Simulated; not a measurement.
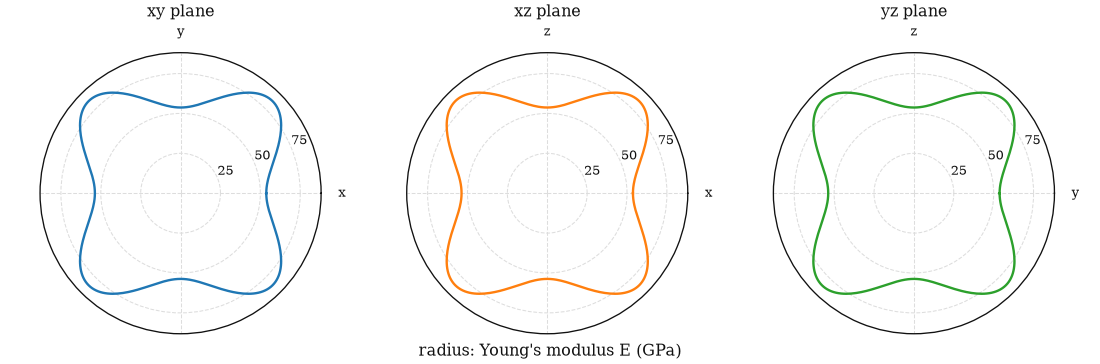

The figure shows the Young's modulus as a function of direction in the xy, xz and yz planes.

Calculation: plane-wave DFT, no spin polarisation; elastic constants in Voigt order on the axes of the given cell. Level: LDA.

Question: For which of these solids was it computed?
A. ZrS₂, P-3m1 (No. 164), 23.8 Å³/atom
B. ZnSe, F-43m (No. 216), 22.8 Å³/atom
C. LiCl, Fm-3m (No. 225), 16.9 Å³/atom

Answer: B, ZnSe: E along x, y, z: 53.7, 53.7, 53.7 GPa. The others give: ZrS₂, E along x, y, z: 109, 109, 2.28 GPa; LiCl, E along x, y, z: 35, 35, 35 GPa.

For LiCl, limits of the calculation: cell stressed by over 3 GPa.

For ZnSe, limits of the calculation: cell stressed by over 3 GPa.

For ZrS₂, limits of the calculation: cell stressed by over 3 GPa.

Run times: 3 timed runs behind this (LDA elastic-constant; inputs of 2 to 3 atoms) needed 2.5 to 68 s of wall time each, on 2 threads of various Arm Neoverse and Intel Xeon processors. The hosts were shared, and the program was a development build.
